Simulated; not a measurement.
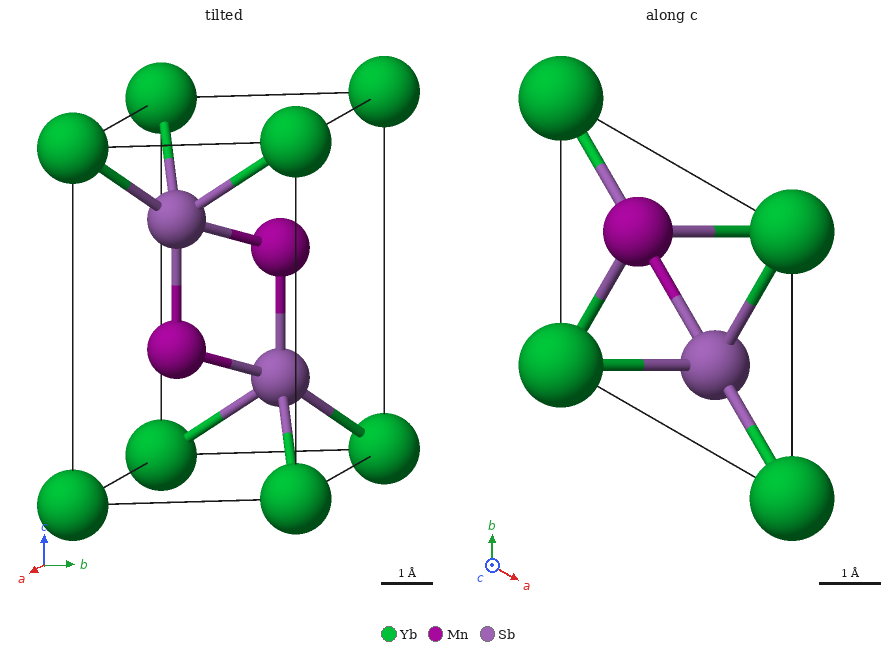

The image is a ball-and-stick drawing of a crystal, viewed slightly off an axis and along the c axis. One conventional unit cell is framed, with atoms on its boundary repeated.

YbMn2Sb2, CaAl₂Si₂ type, space group P-3m1 (No. 164), a = 4.443 Å, b = 4.443 Å, c = 7.279 Å, α = 90.00°, β = 90.00°, γ = 120.00°. Origin of the cell: a structure as deposited in the Crystallography Open Database. Earlier steps of the study, as a rule a relaxation of our own, may have changed the cell and positions, so they can lie some per cent off the listed ones. A calculation with the program used it as input.

This one geometry was computed with an electronic-structure code (DFT, plane waves, PAW) at three levels of theory: LDA, r2SCAN and PBEsol.

### Which level gives the highest pressure at this volume, and what does that say about its equilibrium volume?

Highest: r2SCAN (1.7 GPa), which points to the largest equilibrium volume. Lowest, with the smallest volume: LDA (-6.1 GPa). Levels within 0.5 GPa of each other can't be told apart.

### How does the band gap change with the level of theory?

All levels give a metal.

### Collect the results in a table.

| level | cutoff (eV) | k-mesh of the run's cell | gap (eV) | pressure (GPa) | absolute moment (μB/atom) |
| --- | --- | --- | --- | --- | --- |
| LDA | 420 | 8×8×4 | metal | -6.1 | 1.63 |
| r2SCAN | 500 | 8×8×4 | metal | 1.7 | 1.85 |
| PBEsol | 420 | 8×8×4 | metal | -3.2 | 1.69 |

Gaps are taken on the k-mesh, the band path or extra points of each run.

Wall time of the runs with 5 atoms in the input: PBEsol single point, 25 s; LDA single point, 28 s; r2SCAN single point, 70 s. They ran on 4 threads of Arm Neoverse V1. Launch command: `dft run input.yaml --threads 4 --pin off --max-ram 7168MiB --backend cpu --events-out ev --progress --plain --runs-dir out`. This isn't a like-for-like benchmark. The hosts were shared, so the times are rough. The program was a development build.
